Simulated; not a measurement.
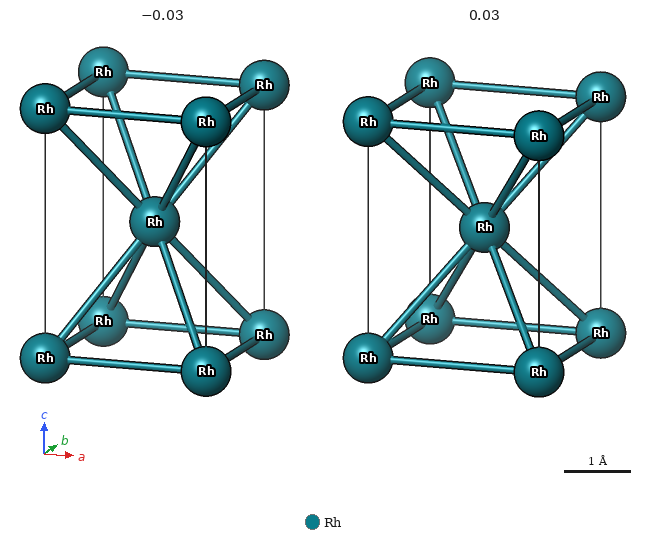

A crystal of Rh (set up in Fm-3m), under biaxial strain in the a–b plane (c relaxed, atoms fixed by symmetry), with energies (extrapolated to zero smearing) counted from the relaxed crystal, which is the row at zero; the cubic crystal is set up in a tetragonal cell with a = a(cubic)/√2 and c = a(cubic). The picture shows the first and the last member. Style: ball-and-stick. Shown: the cell of the calculation, slightly off an axis.

Computed with an electronic-structure code: DFT PBEsol, scalar-relativistic, plane waves, PAW. Settings: plane-wave cutoff 420 eV; k-point mesh 20 × 20 × 14; occupations gaussian; smearing width 0.1 eV; no spin polarisation; force threshold 0.008 eV/Å.

```tsv
strain	energy (meV/atom)	a (Å)	c (Å)
−0.03	40.54	2.593	3.884
−0.02	17.16	2.619	3.849
−0.01	3.97	2.646	3.815
0.0	0.00	2.673	3.780
0.01	4.36	2.700	3.748
0.02	?	?	?
0.03	34.58	2.753	3.681
```

Fill in the missing row.

A parabola through three neighbouring rows (0.0, 0.01, 0.03) gives, with Lagrange weights, (−0.3333)(0.00) + (1.0000)(4.36) + (0.3333)(34.58) = 15.89 meV/atom. The calculation gives 16.18 meV/atom (a = 2.726 Å, c = 3.714 Å). The estimate is 0.29 meV/atom too low. From the first member to the last: Rh–Rh 2.593 → 2.753 Å, Rh–Rh 2.671 → 2.679 Å.

The whole series:

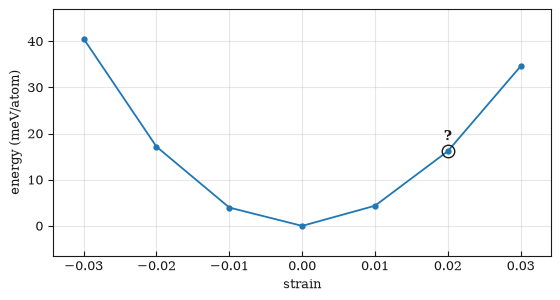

Wall time of the runs with 2 atoms in the input, where recorded: PBEsol single point, 14 s; PBEsol cell relaxation (6 runs), 50 to 71 s each. They ran on one thread of AMD EPYC 7R43 (Zen 3). Launch command: `dft run input.yaml --threads 1 --pin off --max-ram 2560MiB --backend cpu --events-out ev --progress --plain --runs-dir out`. Each time covers all that its run computed. The hosts were shared, and the program was a development build.
